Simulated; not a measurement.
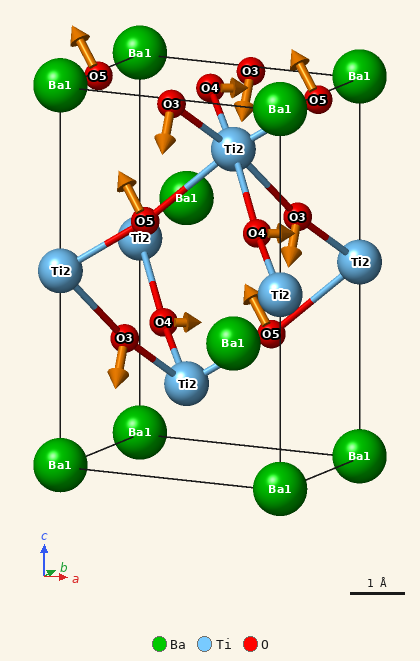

Normal modes of solid BaTiO3 at 1.02 times its rest volume, space group R3m (No. 160), at the zone centre. The optical levels lie at 145 (×2), 149, 227 (×2), 263, 278 (×2), 283, 450 (×2), 508 cm⁻¹. One mode is drawn. The orange arrows are the displacements of the atoms (eigenvector over the root of the mass), of arbitrary overall length and sign. The picture is a ball-and-stick view of the conventional cell (3 times the calculation's cell), seen slightly off an axis. Lengths and directions refer to the drawn axes. Only the shorter bonds are drawn.

The calculation used DFT PBE+U, scalar-relativistic, plane waves, PAW. (plane-wave cutoff 420 eV; k-point mesh 6 × 6 × 6; occupations fixed; U Ti 4.0 eV; no spin polarisation)

Frequencies are those without the non-analytic (LO–TO) term.

Which of these frequencies is the drawn mode's?

Answer. The level at 278 cm⁻¹. This is the E mode (doubly degenerate; one member of the set is drawn), optical level 5 of 8, counted from below, infrared- and Raman-active by symmetry. The Ba atoms stay at rest; the Ti atoms hardly move; atoms of one kind move against one another, with no net shift of their sublattice. Its infrared intensity is 0.055 (D/Å)²/amu for the set.

Timing: the PBE+U phonon run behind this needed 4.2 min on 2 threads of Arm Neoverse V1, with a peak memory of 1.3 GiB. Command: `dft run input.yaml --threads 2 --pin off --max-ram 7168MiB --backend cpu --events-out ev --progress --plain --runs-dir out`. The host was shared with other jobs. The program was a development build.
